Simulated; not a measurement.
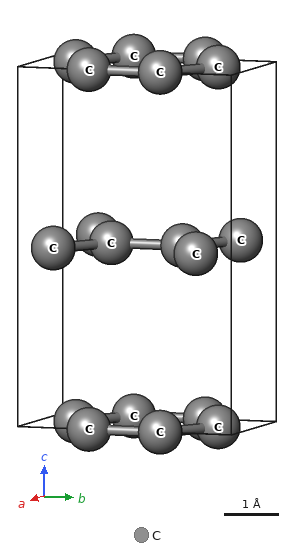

Reference structure: solid C (set up in Fmmm). A ball-and-stick model of the cell of the calculation, seen slightly off an axis.

The calculation used an electronic-structure code, DFT LDA, scalar-relativistic, plane waves, PAW. Set-up: plane-wave cutoff 420 eV; k-point mesh 14 × 8 × 6; occupations gaussian; smearing width 0.1 eV; no spin polarisation.

Now this is done to it. Strain along c alone, +3.0 %, is applied. The other axes are held and the atoms relaxed.

Question: What is the effect?

Answer: The drawn cell changes as follows: a unchanged at 2.446 Å, b unchanged at 4.233 Å, c 6.735 → 6.937 Å (+3.0 %); the volume changes by +3.0 %. No atom moves by more than 0.005 Å relative to the cell. The space group stays Fmmm (No. 69). The energy changes by less than 1 meV per atom. The pressure goes from 0.0 to −0.2 GPa. The principal stresses (compression positive) are −0.7 GPa along c and 0.1 GPa across it.

The changed structure in the same view:

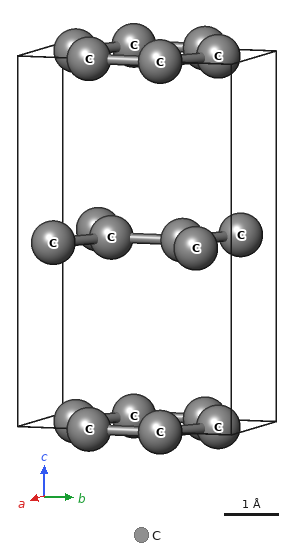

Limits of the set-up: without a dispersion correction the spacing of layers or molecules that only dispersion holds together is unreliable.

Wall time of the runs with 8 atoms in the input, where recorded: LDA single point, 22 s; LDA relaxation, 27 s. They ran on one thread of AMD EPYC 7R43 (Zen 3). This isn't a like-for-like benchmark. The hosts were shared, so the times are rough. The program was a development build.
